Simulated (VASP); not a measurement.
```
Mo S
1.0
     3.17100    0.00000    0.00000
    -1.58550    2.74617    0.00000
     0.00000    0.00000   18.34499
Mo S
3 6
Direct
  0.00000 0.00000 0.00000
  0.66667 0.33333 0.33333
  0.33333 0.66667 0.66667
  0.00000 0.00000 0.25000
  0.66667 0.33333 0.58333
  0.33333 0.66667 0.91667
  0.66667 0.33333 0.08333
  0.33333 0.66667 0.41667
  0.00000 0.00000 0.75000
```

Space group R-3m; not relaxed (largest force 0.9 eV/Å); computed pressure about 3 GPa in this cell.

Theory: Kohn-Sham DFT of a periodic cell, PBEsol, VASP PAW PBE potentials, minimal (VASP 6.6.1).

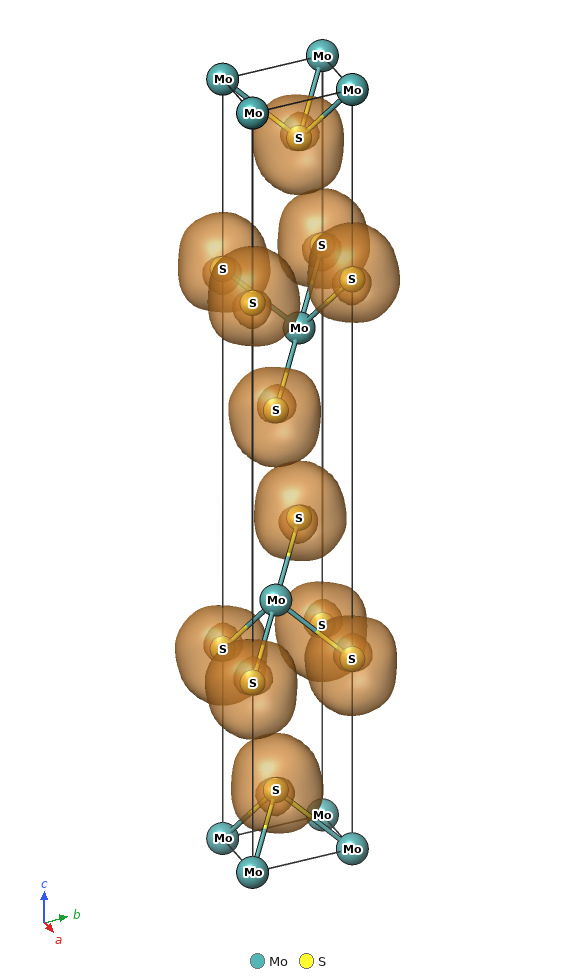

MoS₂. Isosurface of the electron localisation function at 0.7 (orange), seen slightly off an axis. Core shells and regions of very low density are left out. Sticks mark near contacts.

Core electrons are frozen (PAW), and the valence fields are smoothed inside the atomic spheres.

Describe the localisation domains.

The ELF exceeds this value in six regions wrapped around S (the valence shell of each), counted in one cell of 9 atoms. Regions shared between cells count once. Along the contacts the grid gives the following. Mo–S (2.39 Å): the ELF peaks at about 0.85 in the valence shell of S, 0.8 Å from its nucleus, and is about 0.50 at the midpoint.

Time and hardware: the PBEsol single point behind this (3 atoms in its input) took 3.8 min of wall time on one MPI rank of Intel Xeon Platinum 8259CL (Skylake/Cascade Lake). Command: `mpirun -np 1 vasp_std > vasp.out`. The host was shared with other jobs, which can slow a run.
